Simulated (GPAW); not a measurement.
The calculation's input:

```
from ase import Atoms
from ase.dft.bandgap import bandgap
from ase.io import write
from ase.units import Bohr, GPa
from gpaw import GPAW, PW
from gpaw.elf import elf_from_dft_calculation

atoms = Atoms(['Ti', 'H'],
              cell=[[-0.01347169, 2.09236925, 2.12139672],
                    [2.07482287, -0.08955764, 2.19748267],
                    [1.94690512, 2.04053746, 0.03836011]],
              scaled_positions=[[0.99533478, 0.00135617, 0.00377621],
                                [0.50466522, 0.49864383, 0.49622379]],
              pbc=True)

calc = GPAW(mode=PW(600),
            xc='PBE',
            kpts={'size': (11, 10, 11), 'gamma': True},
            occupations={'name': 'fermi-dirac', 'width': 0.05},
            nbands=16,
            convergence={'density': 1e-05, 'energy': 1e-05},
            maxiter=150,
            txt='gpaw.txt')
atoms.calc = calc
energy = atoms.get_potential_energy()
forces = atoms.get_forces()
stress = atoms.get_stress()
calc.write('gs.gpw')
write('result.traj', atoms)
print(f'Energy: {energy:.6f} eV')
print('Forces (eV/A):')
print(forces.round(4))
print('Stress (GPa):', (stress / GPa).round(3))
print('Fermi level:', round(calc.get_fermi_level(), 4), 'eV')
print(f'Gap: {bandgap(calc)[0]:.4f} eV, direct: {bandgap(calc, direct=True)[0]:.4f} eV')

# fields on the real-space grid
write('density.cube', atoms, data=calc.get_pseudo_density() * Bohr**3)
write('potential.cube', atoms, data=calc.get_electrostatic_potential())
write('elf.cube', atoms, data=elf_from_dft_calculation(calc).data)
```

Run with:

```sh
OMP_NUM_THREADS=1 python run.py
```

Below, planes, directions and counts refer to the conventional cell (a = 2.82 Å, b = 2.86 Å, c = 3.02 Å, α = 117.93°, β = 92.58°, γ = 116.74°).

Space group P1; a cell that goes back to a database of computed crystals (as listed there, or changed since), not necessarily the ambient phase.

All numbers below come from Kohn-Sham DFT of a periodic cell, PBE, GPAW PAW data sets (gpaw-data 1.2.1) in GPAW.

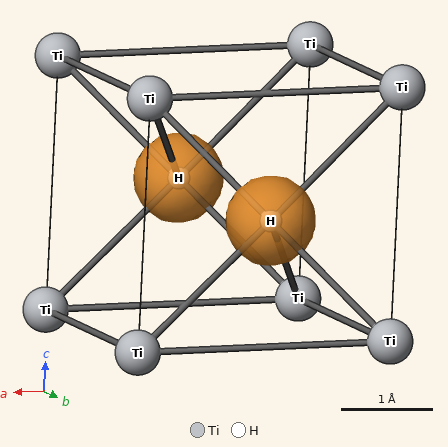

TiH. Isosurface of the ELF at 0.9 (orange), seen at an oblique angle. Only the valence region is drawn (cores and ρ < 0.01 e/Å³ removed). Sticks mark near contacts.

Q: What do the ELF domains correspond to?

A: At this value the surface marks out one region around a hydrogen nucleus, counted in one cell of 2 atoms. Any copies at cell faces, edges or corners count once. Profiles from the grid: Ti–H (2.00 Å): the ELF climbs to about 1 towards the hydrogen. Ti–Ti (2.82 Å): the ELF is about 0.25 at the midpoint: no localised pair shows between them.

The PBE single point behind this (2 atoms in its input) took 98 s on one thread of AMD EPYC 7B13 (Zen 3). The host was shared, so the time is rough.
